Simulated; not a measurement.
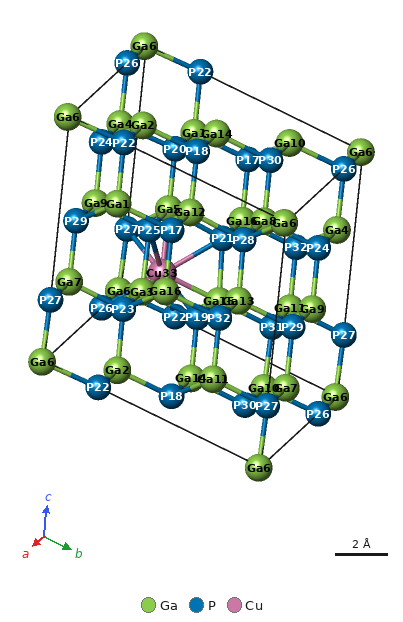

Fig. 1: The structure as given in the input (ball-and-stick view of the cell of the calculation, seen slightly off an axis; atoms are numbered from 1 in the order of the input). An atom can appear more than once, as a periodic image.

**What a change does: geometry relaxation on Ga16CuP16**

System: Ga16CuP16 (defect cell, 33 atoms in the cell).
Method of the first run: DFT PBE, scalar-relativistic, plane waves, PAW, spin-polarised.

The structure derives from a Materials Project entry. Text and figures count atoms from 1; the logs count them from 0 in places.

## The input, the first run
```yaml
crystal:
  lattice:
    - [-5.5051169764, 5.5051169764, -5.5051169764]
    - [5.5051169764, -5.5051169764, -5.5051169764]
    - [-5.5051169764, -5.5051169764, 5.5051169764]
  atoms:
    - { symbol: Ga, position: [-0.0019914978, 0.25, 0.7500948981] }
    - { symbol: Ga, position: [0.7500948981, 0.25, 0.9980085022] }
    - { symbol: Ga, position: [0.5121310931, 0.25, 0.25] }
    - { symbol: Ga, position: [0.25, -0.0019914978, 0.7500948981] }
    - { symbol: Ga, position: [0.25, 0.25, 0.5121310931] }
    - { symbol: Ga, position: [0.9878689069, 0.9878689069, 0.9878689069] }
    - { symbol: Ga, position: [0.7500948981, -0.0019914978, 0.25] }
    - { symbol: Ga, position: [0.4979136041, 0.7499051019, 0.7499051019] }
    - { symbol: Ga, position: [0.5019914978, 0.0020863959, 0.5019914978] }
    - { symbol: Ga, position: [0.25, 0.7500948981, 0.9980085022] }
    - { symbol: Ga, position: [-0.0019914978, 0.7500948981, 0.25] }
    - { symbol: Ga, position: [0.7499051019, 0.4979136041, 0.7499051019] }
    - { symbol: Ga, position: [0.7499051019, 0.7499051019, 0.4979136041] }
    - { symbol: Ga, position: [0.5019914978, 0.5019914978, 1.0020863959] }
    - { symbol: Ga, position: [0.25, 0.5121310931, 0.25] }
    - { symbol: Ga, position: [0.0020863959, 0.5019914978, 0.5019914978] }
    - { symbol: P, position: [0.0, 0.5, 0.75] }
    - { symbol: P, position: [0.75, 0.5, 0.0] }
    - { symbol: P, position: [0.4996418521, 0.4996418521, 0.25] }
    - { symbol: P, position: [0.25, 0.25, 0.7578155353] }
    - { symbol: P, position: [0.25, 0.4996418521, 0.4996418521] }
    - { symbol: P, position: [0.0003581479, 0.25, 0.0003581479] }
    - { symbol: P, position: [0.7578155353, 0.25, 0.25] }
    - { symbol: P, position: [0.5, 0.0, 0.75] }
    - { symbol: P, position: [0.4996418521, 0.25, 0.4996418521] }
    - { symbol: P, position: [0.25, 0.0003581479, 0.0003581479] }
    - { symbol: P, position: [0.0003581479, 0.0003581479, 0.25] }
    - { symbol: P, position: [0.7421844647, 0.7421844647, 0.7421844647] }
    - { symbol: P, position: [0.75, 0.0, 0.5] }
    - { symbol: P, position: [0.5, 0.75, 0.0] }
    - { symbol: P, position: [0.25, 0.7578155353, 0.25] }
    - { symbol: P, position: [0.0, 0.75, 0.5] }
    - { symbol: Cu, position: [0.25, 0.25, 0.25], spin: 3.0 }
  host:
    lattice:
      - [0.0, 2.7525584882, 2.7525584882]
      - [2.7525584882, 0.0, 2.7525584882]
      - [2.7525584882, 2.7525584882, 0.0]
    atoms:
      - { symbol: Ga, position: [0.0, 0.0, 0.0] }
      - { symbol: P, position: [0.25, 0.25, 0.25] }
basis:
  ecutwfc: 420
  xc_grid: 2
kpoints:
  mp_grid: { grid: [2, 2, 2], shift: [0.5, 0.5, 0.5] }
hamiltonian:
  xc: pbe
scf:
  occupations: { method: gaussian, width: 0.01 }
output:
  forces: true
  stress: false
  eigenvalues: true
  populations: true
  charged_corrections:
    defect_position: [0.25, 0.25, 0.25]
    epsilon: [[12.8535, 0.0, 0.0], [0.0, 12.8535, 0.0], [0.0, 0.0, 12.8535]]
magnetization:
  spin_polarized: true
relax:
  adjacent_minimum: "off"
  f_tol: 0.025
  max_steps: 45
```

Launched with:
```bash
dft run input.yaml --threads 4 --pin off --max-ram 10240MiB --backend cpu --events-out ev --progress --plain --runs-dir out
```

Hardware: 4 threads of Intel Xeon (Granite Rapids), 32 GiB of memory available, shared host.

## Output, shortened to warnings, some set-up lines, iterations and results (the first run)
```
Basis set: ecut = 420 eV, 13067 PW (Γ), exchange–correlation on 128×128×128 points (8 copies of the dense FFT grid, shifted against one another)
Symmetry: 24 space group operations
k-points: 2 of 8 (time reversal used)
Initial density: superposition of atomic densities (chi_scale 0.1, normalization cell)
[...]
SCF iter   1: F=—  HF=-79259.035194 eV  |F-HF|=—  |Δ(HF+E_count)|=         —  Δρ=6.95e-2 (↑6.95e-2 ↓2.21e-2)  dr2=4.30e1  dr2_m=6.23e0  M=1.000 μB ∫|m|=1.830 μB  β_m=0.30  …
SCF iter   2: F=—  HF=-79257.901026 eV  |F-HF|=—  |Δ(HF+E_count)|=    1.13e0  Δρ=6.66e-2 (↑2.90e-2 ↓6.66e-2)  dr2=1.44e1  dr2_m=1.20e1  M=0.971 μB ∫|m|=0.982 μB  β_m=0.30  …
SCF iter   3: F=—  HF=-79255.556881 eV  |F-HF|=—  |Δ(HF+E_count)|=    2.34e0  Δρ=3.42e-2 (↑3.03e-2 ↓3.42e-2)  dr2=4.12e0  dr2_m=5.42e0  M=1.000 μB ∫|m|=1.028 μB  β_m=0.30  …
SCF iter   4: F=—  HF=-79255.590783 eV  |F-HF|=—  |Δ(HF+E_count)|=   3.39e-2  Δρ=3.25e-2 (↑3.25e-2 ↓8.47e-3)  dr2=3.30e0  dr2_m=2.43e0  M=1.000 μB ∫|m|=1.061 μB  β_m=0.30  …
SCF iter   5: F=—  HF=-79255.417824 eV  |F-HF|=—  |Δ(HF+E_count)|=   1.73e-1  Δρ=2.47e-2 (↑1.07e-2 ↓2.47e-2)  dr2=1.08e0  dr2_m=1.89e0  M=1.000 μB ∫|m|=1.011 μB  β_m=0.30  …
[... 13 lines ...]
SCF iter   2: F=-79255.474722 eV  HF=-79255.474722 eV  |F-HF|=9.04e-8  |Δ(HF+E_count)|=   4.18e-8  Δρ=1.51e-6 (↑1.44e-6 ↓1.51e-6)  dr2=8.15e-8  dr2_m=2.87e-9  M=1.000 μB …
SCF iter   3: F=-79255.474722 eV  HF=-79255.474722 eV  |F-HF|=6.82e-8  |Δ(HF+E_count)|=   4.01e-8  Δρ=1.56e-6 (↑1.56e-6 ↓1.15e-6)  dr2=5.82e-8  dr2_m=1.80e-9  M=1.000 μB …
SCF iter   4: F=-79255.474722 eV  HF=-79255.474722 eV  |F-HF|=1.95e-9  |Δ(HF+E_count)|=   8.79e-8  Δρ=5.40e-7 (↑4.02e-7 ↓5.40e-7)  dr2=4.74e-9  dr2_m=4.22e-11  M=1.000 μB …
SCF 2 converged in 4 iterations: F = -79255.474722 eV  dr2 = 4.74e-9
relax step   2: F+E_penalty+E_count = -79255.47472226 eV  Δ(F+E_penalty+E_count) = -1.378e-7 eV  max|allowed force component| = 3.333e-3 eV/Å  Δτ_max = 0.0000 Å  (4 SCF …
SCF converged after 4 iterations
Magnetization: 1.0000 μB (154.0000 up, 153.0000 down)
Absolute magnetization: 1.0302 μB (∫|ρ↑−ρ↓|, with the PAW one-centre terms)
Spin contamination: 0.0005 ħ² per cell (⟨S²⟩ above its minimum at these occupations)
Per-site moments (μB) at R_I (Å): [(0.007645936163295933, 0.980854142623729), (0.007645936163295747, 0.9808541426237287), (0.012010833872217484, 0.9663373988550064), (0.007645936163295993, 0.980854142623729), (0.012010833872217514, 0.9663373988550064), (0.012010833872218012, 0.9663373988550069), …
Free energy (F): -79255.474722 eV
Harris-Foulkes:  -79255.474722 eV  (|F-HF|=1.95e-9)
Internal energy: -79255.474722 eV  (E = F + TS)
E sigma→0 (E₀):  -79255.474722 eV
Fermi energy:    8.510549 eV
--- Per-component energies (eV) ---
  E_band       = -1451.847670
  E_kinetic    = 3271.734503
  E_local      = -42323.428209  (includes V_loc(G=0)·N_el)
  E_nonlocal   = 7739.441642
  E_hartree    = 19523.021414
  E_xc         = -2175.725427
  E_vxc        = -2011.885405  (∫ρ·V_xc dr)
  E_paw        = -42606.305260  (= ΣΔE_a)
  E_vpaw       = -7173.739694  (= ΣTr[D̂ρ^β])
  E_aug_tail   = -0.001247  (compensation charges beyond the density's cutoff)
  E_ewald      = -22684.212139
  E_smearing   = -0.000000  (= −TS)
  E_closure    = -0.000000  (closes the sum)
  Σ components = -79255.474722   (vs F -79255.474722, Δ=0.00e0)
--- Forces (eV/Å), atoms counted from 1 ---
  atom   1  Ga    -0.00256210    -0.00025807     0.00025807
  atom   2  Ga    -0.00256210     0.00025807    -0.00025807
[...]
```

The input of the second run differs as follows (lines with − go, lines with + come):
```diff
-    - { symbol: Cu, position: [0.25, 0.25, 0.25], spin: 3.0 }
+    - { symbol: Cu, position: [0.25, 0.25, 0.25], spin: 2.0 }
+total_charge: 1
```

How does the second run compare with the first run?

The total energies belong to different systems, so their difference says nothing on which is more stable or more accurate. The gap on the mesh goes from 0.08 to 1.82 eV. The net moment of the cell goes from 1.00 to 0.00 μB. A charged cell is computed with a uniform neutralising background, so its energy and pressure depend on the cell and aren't those of a real crystal. The SCF takes 26 iterations over all geometry steps against 19. On the same kind of shared host the second run took about 1.5 times as long.

## Output, shortened to warnings, some set-up lines, iterations and results (the second run)
```
WARN: the starting moments were not kept: the SCF closed with an absolute magnetisation of 4.3e-4 μB, where they sum to 2 μB in size (1 site). That is at most 0.1 of that sum. Measured as dr2_m measures the in/out step, that magnetisation stands 1.2e-8 eV from none, at or under the dr2_threshold of 1.6e-5 eV: it is no larger than a step whose dr2_m would equal this threshold. The system may hold …
Basis set: ecut = 420 eV, 13067 PW (Γ), exchange–correlation on 128×128×128 points (8 copies of the dense FFT grid, shifted against one another)
Symmetry: 24 space group operations
k-points: 2 of 8 (time reversal used)
Initial density: superposition of atomic densities (chi_scale 0.1, normalization cell)
[...]
SCF iter   1: F=—  HF=-79267.037314 eV  |F-HF|=—  |Δ(HF+E_count)|=         —  Δρ=4.77e-2 (↑4.77e-2 ↓3.04e-2)  dr2=1.68e1  dr2_m=5.84e0  M=0.000 μB ∫|m|=0.624 μB  β_m=0.30  …
SCF iter   2: F=—  HF=-79265.080808 eV  |F-HF|=—  |Δ(HF+E_count)|=    1.96e0  Δρ=3.48e-2 (↑2.68e-2 ↓3.48e-2)  dr2=6.99e0  dr2_m=4.07e0  M=0.000 μB ∫|m|=0.267 μB  β_m=0.30  …
SCF iter   3: F=—  HF=-79264.189959 eV  |F-HF|=—  |Δ(HF+E_count)|=   8.91e-1  Δρ=2.53e-2 (↑2.53e-2 ↓1.62e-2)  dr2=3.09e0  dr2_m=1.94e0  M=0.000 μB ∫|m|=0.293 μB  β_m=0.30  …
SCF iter   4: F=—  HF=-79263.789816 eV  |F-HF|=—  |Δ(HF+E_count)|=   4.00e-1  Δρ=1.46e-2 (↑1.40e-2 ↓1.46e-2)  dr2=3.03e-1  dr2_m=1.20e0  M=0.000 μB ∫|m|=0.174 μB  β_m=0.30  …
SCF iter   5: F=—  HF=-79263.861391 eV  |F-HF|=—  |Δ(HF+E_count)|=   7.16e-2  Δρ=1.14e-2 (↑9.32e-3 ↓1.14e-2)  dr2=4.87e-2  dr2_m=6.48e-1  M=0.000 μB ∫|m|=0.136 μB  β_m=0.30  …
[... 22 lines ...]
SCF iter   4: F=—  HF=-79263.970414 eV  |F-HF|=—  |Δ(HF+E_count)|=   4.13e-6  Δρ=6.19e-6 (↑6.19e-6 ↓6.19e-6)  dr2=9.42e-7  dr2_m=1.83e-12  M=0.000 μB ∫|m|=0.000 μB  β_m=0.60  …
SCF iter   5: F=—  HF=-79263.970414 eV  |F-HF|=—  |Δ(HF+E_count)|=   2.84e-7  Δρ=2.03e-6 (↑2.03e-6 ↓2.02e-6)  dr2=1.10e-7  dr2_m=6.81e-14  M=0.000 μB ∫|m|=0.000 μB  β_m=0.58  …
SCF iter   6: F=-79263.970414 eV  HF=-79263.970414 eV  |F-HF|=7.84e-9  |Δ(HF+E_count)|=  3.35e-10  Δρ=8.65e-7 (↑8.64e-7 ↓8.65e-7)  dr2=1.52e-8  dr2_m=1.96e-14  M=0.000 μB …
SCF 3 converged in 6 iterations: F = -79263.970414 eV  dr2 = 1.52e-8
relax step   3: F+E_penalty+E_count = -79263.97041448 eV  Δ(F+E_penalty+E_count) = -5.341e-4 eV  max|allowed force component| = 3.740e-3 eV/Å  Δτ_max = 0.0024 Å  (6 SCF …
SCF converged after 6 iterations
Magnetization: 0.0000 μB (153.0000 up, 153.0000 down)
Absolute magnetization: 0.0000 μB (∫|ρ↑−ρ↓|, with the PAW one-centre terms)
Spin contamination: 0.0000 ħ² per cell (⟨S²⟩ above its minimum at these occupations)
Per-site moments (μB) at R_I (Å): [(5.310923990629612e-10, 0.9796752155100021), (5.310923372083187e-10, 0.9796752155100036), (-1.2286959346792062e-9, 0.9594323591659365), (5.310924353624318e-10, 0.9796752155100021), (-1.2286960146015591e-9, 0.9594323591659365), (-1.228696063123313e-9, …
Free energy (F): -79263.970414 eV
Harris-Foulkes:  -79263.970414 eV  (|F-HF|=7.84e-9)
Internal energy: -79263.970414 eV  (E = F + TS)
E sigma→0 (E₀):  -79263.970414 eV
Fermi energy:    7.591103 eV
--- Per-component energies (eV) ---
  E_band       = -1461.011655
  E_kinetic    = 3258.859095
  E_local      = -42299.431135  (includes V_loc(G=0)·N_el)
  E_nonlocal   = 7740.664376
  E_hartree    = 19509.033893
  E_xc         = -2165.465266
  E_vxc        = -1998.531680  (∫ρ·V_xc dr)
  E_paw        = -42609.785328  (= ΣΔE_a)
  E_vpaw       = -7180.635483  (= ΣTr[D̂ρ^β])
  E_aug_tail   = -0.001253  (compensation charges beyond the density's cutoff)
  E_ewald      = -22697.844796
  E_smearing   = -0.000000  (= −TS)
  E_closure    = 0.000000  (closes the sum)
  E_deformation_potential = 13.471090  (in the stress; not in F)
  Σ components = -79263.970414   (vs F -79263.970414, Δ=0.00e0)
--- Forces (eV/Å), atoms counted from 1 ---
[...]
```

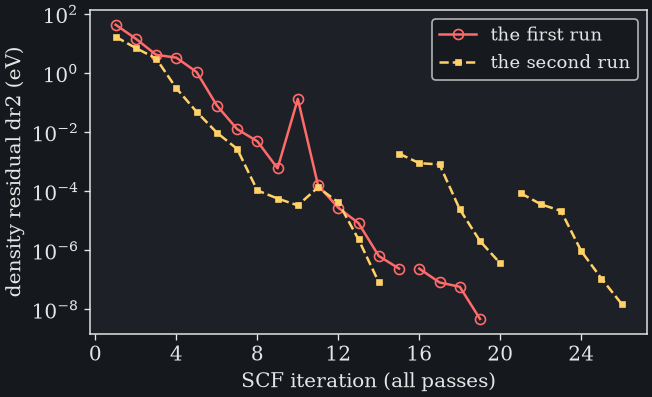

Fig. 2: Convergence of the two runs: density residual dr2 against the SCF iteration. A break in a curve parts two SCF passes. The first run takes 19 iterations in all, and the second run takes 26.

## The two runs side by side

| quantity | the first run | the second run |
| --- | --- | --- |
| outcome | converged | converged |
| free energy per atom (eV) | −2401.6811 | −2401.9385 |
| gap on the mesh (eV) | 0.08 | 1.82 |
| net moment of the cell (μB) | 1.00 | 0.00 |
| absolute moment of the cell (μB) | 1.03 | 0.00 |
| largest force (eV/Å) | 0.006 | 0.006 |
| SCF iterations | 19 | 26 |
| irreducible k-points | 2 | 2 |
| wall time (shared host) | 33 s | 49 s |

For the second run: Warnings: some starting moments were not kept. The cell is charged and computed with a neutralising background, so its energy and pressure depend on the cell and aren't those of a real crystal.
